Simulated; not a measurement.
**Energy of ZrO2 along a shift of atoms along one path**

System: ZrO2 (R-3m, 3 atoms in the cell).
Method: DFT r2SCAN, scalar-relativistic, plane waves, PAW, no spin polarisation.

The 8 runs differ only in the geometry, by a shift of atoms along one path in a fixed cell. The shift s is measured from run 5: O3 moves along the Cartesian direction (−0.58, −0.58, −0.58), and O2 with it in fixed proportion. The structure derives from an entry of the Crystallography Open Database.

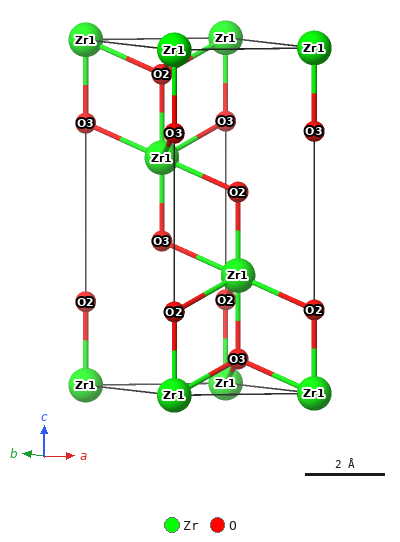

Figure 1. The structure of run 5 (ball-and-stick view of the cell 3 times as large as that of the calculation, set on its symmetry axes, seen at an oblique angle; atoms are numbered from 1 in the order of the input). An atom can appear more than once, as a periodic image.

## Input of run 5
```yaml
crystal:
  lattice:
    - [0.0, 2.5447179886, 2.5447179886]
    - [2.5447179886, 0.0, 2.5447179886]
    - [2.5447179886, 2.5447179886, 0.0]
  atoms:
    - { symbol: Zr, position: [0.0, 0.0, 0.0] }
    - { symbol: O, position: [0.2414919314, 0.2414919314, 0.2414919314] }
    - { symbol: O, position: [0.7585080686, 0.7585080686, 0.7585080686] }
basis:
  ecutwfc: 500
kpoints:
  mp_grid: { grid: [8, 8, 8] }
hamiltonian:
  xc: r2scan
scf:
  occupations: { method: gaussian, width: 0.05 }
output:
  forces: true
  stress: true
  eigenvalues: true
```

Command:
```bash
dft run input.yaml --threads 2 --pin off --max-ram 5120MiB --backend cpu --events-out ev --progress --plain --runs-dir out
```

Lattice vectors (Å) and fractional positions of run 5:
```
   0.000000    2.544718    2.544718
   2.544718    0.000000    2.544718
   2.544718    2.544718    0.000000
Zr  0.000000  0.000000  0.000000
O   0.241492  0.241492  0.241492
O   0.758508  0.758508  0.758508
```

Run 3 differs from it as follows:
```diff
-    - { symbol: O, position: [0.2414919314, 0.2414919314, 0.2414919314] }
-    - { symbol: O, position: [0.7585080686, 0.7585080686, 0.7585080686] }
+    - { symbol: O, position: [0.2244757943, 0.2244757943, 0.2244757943] }
+    - { symbol: O, position: [0.7755242057, 0.7755242057, 0.7755242057] }
```

## Results, with one run withheld

```tsv
run	shift s of O3 (Å)	free energy per atom, from the lowest run given (meV)	pressure (GPa)	gap on the mesh (eV)	force along the path (eV/Å)
1	−0.2250	709.76	25.04	3.44	16.709
2	−0.1875	518.02	18.55	3.64	13.999
3	−0.1500	?	?	?	?
4	−0.0750	129.93	5.48	3.80	6.977
5	0.0000	4.34	1.27	3.87	3.181
6	0.1500	0.00	1.12	3.87	−2.659
7	0.2250	94.98	4.22	3.81	−4.868
8	0.3000	239.91	8.85	3.71	−6.656
```

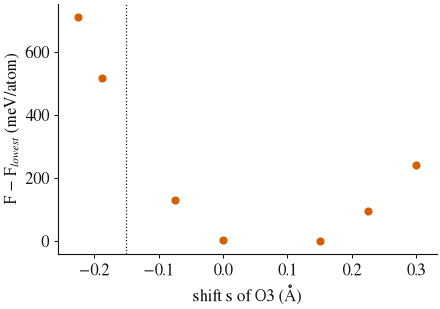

Figure 2. Free energy per atom of the runs given; the dotted line marks run 3.

What should run 3 give?

A cubic polynomial in the coordinate, fitted to the 7 runs given, misses them by at most 1.42 meV per atom. With x = s − 0.0268, it reads F = −20.452 − 668.64 x + 7445.1 x² − 5555.3 x³ (meV per atom). At run 3 it gives 361.19 meV per atom, and the run itself gives 359.02. The slope of the fit gives a force −dF/ds of 11.467 eV/Å along the path (summed over the atoms that move), and the printed forces give 11.473 eV/Å. The fit has its minimum at s = 0.0742 Å. The gap on the mesh lies between 3.44 eV (run 1) and 3.87 eV (run 6); run 3 has 3.70 eV. These are gaps of this functional on this mesh, which can miss the band edges; they aren't the measured gap.

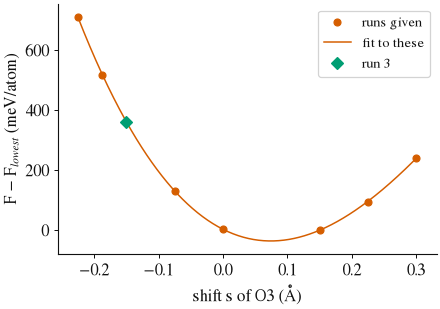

Figure 3. The fit and the withheld run.

## Output, shortened to warnings, some set-up lines, iterations and results (run 3)
```
Basis set: ecut = 500 eV, 869 PW (Γ), exchange–correlation on 108×108×108 points (64 copies of the dense FFT grid, shifted against one another)
Symmetry: 12 space group operations
k-points: 65 of 512
Initial density: superposition of atomic densities (neutral atoms: chi_scale 0, normalization atom), corrected by the library's trained network
[...]
SCF iter   1: F=—  HF=-5336.813606 eV  |F-HF|=—  |Δ(HF+E_count)|=         —  Δρ=1.81e-2  dr2=1.35e-1  dr2_τ=2.22e-1  ethr=1.77e-3  ⟨swp⟩=5.9  Hψ=5264  notcnv=0
SCF iter   2: F=—  HF=-5336.888792 eV  |F-HF|=—  |Δ(HF+E_count)|=   7.52e-2  Δρ=1.40e-2  dr2=3.98e-2  dr2_τ=1.35e-2  ethr=5.64e-4  ⟨swp⟩=2.6  Hψ=2376  notcnv=0
SCF iter   3: F=—  HF=-5336.879412 eV  |F-HF|=—  |Δ(HF+E_count)|=   9.38e-3  Δρ=3.59e-3  dr2=1.99e-3  dr2_τ=2.63e-4  ethr=1.66e-4  ⟨swp⟩=2.0  Hψ=1768  notcnv=0
SCF iter   4: F=—  HF=-5336.879596 eV  |F-HF|=—  |Δ(HF+E_count)|=   1.84e-4  Δρ=9.52e-4  dr2=1.14e-4  dr2_τ=2.73e-5  ethr=8.27e-6  ⟨swp⟩=3.0  Hψ=1897  notcnv=0
SCF iter   5: F=—  HF=-5336.879602 eV  |F-HF|=—  |Δ(HF+E_count)|=   5.95e-6  Δρ=1.20e-4  dr2=1.77e-6  dr2_τ=3.40e-7  ethr=4.77e-7  ⟨swp⟩=2.1  Hψ=1447  notcnv=0
SCF iter   6: F=—  HF=-5336.879606 eV  |F-HF|=—  |Δ(HF+E_count)|=   3.42e-6  Δρ=1.54e-5  dr2=2.10e-8  dr2_τ=8.31e-9  ethr=4.17e-10  ⟨swp⟩=3.8  Hψ=4754  notcnv=0
SCF iter   7: F=-5336.879606 eV  HF=-5336.879606 eV  |F-HF|=6.68e-9  |Δ(HF+E_count)|=   2.76e-8  Δρ=4.97e-6  dr2=8.69e-9  dr2_τ=6.47e-10  ethr=8.76e-11  ⟨swp⟩=2.8  Hψ=3917  …
SCF 1 converged in 7 iterations: F = -5336.879606 eV  dr2 = 8.69e-9
SCF converged after 7 iterations
Free energy (F): -5336.879606 eV
Harris-Foulkes:  -5336.879606 eV  (|F-HF|=6.68e-9)
Internal energy: -5336.879606 eV  (E = F + TS)
E sigma→0 (E₀):  -5336.879606 eV
Fermi energy:    13.816671 eV
--- Per-component energies (eV) ---
  E_band       = -79.374492
  E_kinetic    = 692.955995
  E_local      = -1171.674209  (includes V_loc(G=0)·N_el)
  E_nonlocal   = 169.714393
  E_hartree    = 392.072722
  E_xc         = -306.277270
  E_vxc        = -427.313264  (∫ρ·V_xc dr)
  E_paw        = -3289.835325  (= ΣΔE_a)
  E_vpaw       = -153.076573  (= ΣTr[D̂ρ^β])
  E_aug_tail   = 0.001973  (compensation charges beyond the density's cutoff)
  E_vtau       = 25.870135  (kinetic-family band-sum trace: ∫τ·v_τ [+ j·A + Jᵃ·Aᵃ] dr)
  E_ewald      = -1823.609261
  E_core_change = -0.228623  (= ΣΔE_core)
  E_smearing   = -0.000000  (= −TS)
  E_closure    = -0.000000  (closes the sum)
  Σ components = -5336.879606   (vs F -5336.879606, Δ=0.00e0)
--- Forces (eV/Å), atoms counted from 1 ---
  atom   1  Zr     0.00000000     0.00000000     0.00000000
  atom   2  O      3.31186262     3.31186262     3.31186262
  atom   3  O     -3.31186262    -3.31186262    -3.31186262
  max |Σ_I F_I| component: 4.44e-16 eV/Å
--- Stress (GPa, compression-positive) ---
       13.184611      10.143894      10.143894
       10.143894      13.184611      10.143894
       10.143894      10.143894      13.184611
  P = ⅓ Tr σ = 13.1846 GPa (131.846 kbar)
```

Timing: 8 timed runs behind this (r2SCAN single point; inputs of 3 atoms) took 5.3 to 7.4 s of wall time each (median 5.7 s), on 2 threads of Intel Xeon at 2.5 GHz (Skylake/Cascade Lake). The hosts were shared with other jobs. The program was a development build.
